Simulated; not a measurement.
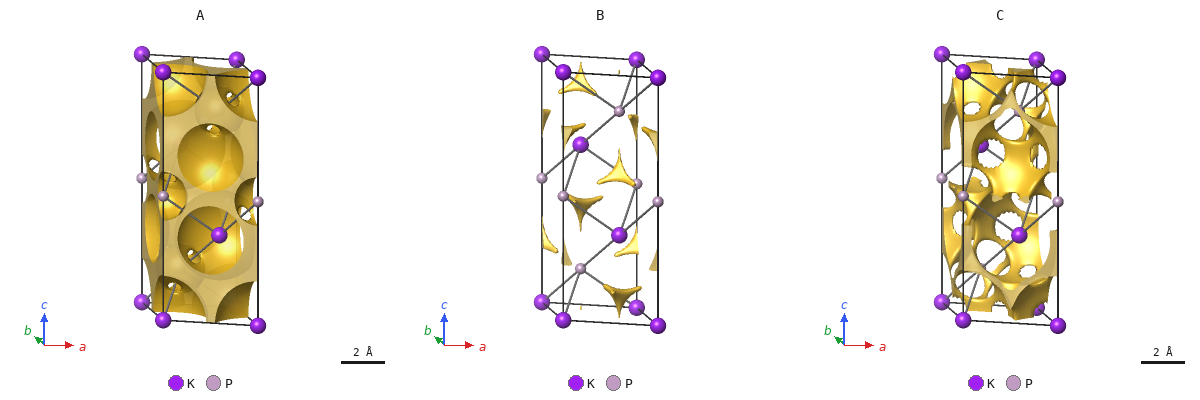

Three surfaces of the space that a probe's centre can reach in KP in space group R-3m, computed for probe radii of 0.10, 0.35, 0.60 Å, in shuffled order. Pale faces close the region where the drawn box cuts it.

The atoms' radii are covalent radii (Cordero): K 2.03 Å, P 1.07 Å.

The cell is taken from the input geometry of an electronic-structure calculation (not necessarily at equilibrium).

Space group R-3m:H (No. 166). a = 4.698 Å, b = 4.698 Å, c = 11.916 Å, α = 90.00°, β = 90.00°, γ = 120.00°
| atom | site | symmetry | x | y | z |
| --- | --- | --- | --- | --- | --- |
| K | 3a | -3m | 0.0000 | 0.0000 | 0.0000 |
| P | 3b | -3m | 0.3333 | 0.6667 | 0.1667 |

Q: Which panel belongs to which radius, and what does each show?

A: A: 0.10 Å, a three-dimensional network, 38 % of the volume. C: 0.35 Å, a three-dimensional network, 14 % of the volume. B: 0.60 Å, isolated pockets that do not connect across cells, 1.5 % of the volume. The larger the probe, the smaller the space left to it.

Cost: the PBE single point behind this (2 atoms in its input) took 33 s of wall time on one thread (processor not recorded). Command: `dft run input.yaml --threads 1 --pin off --max-ram 1228MiB --backend cpu --events-out ev --progress --plain --runs-dir out`. The program was a development build.
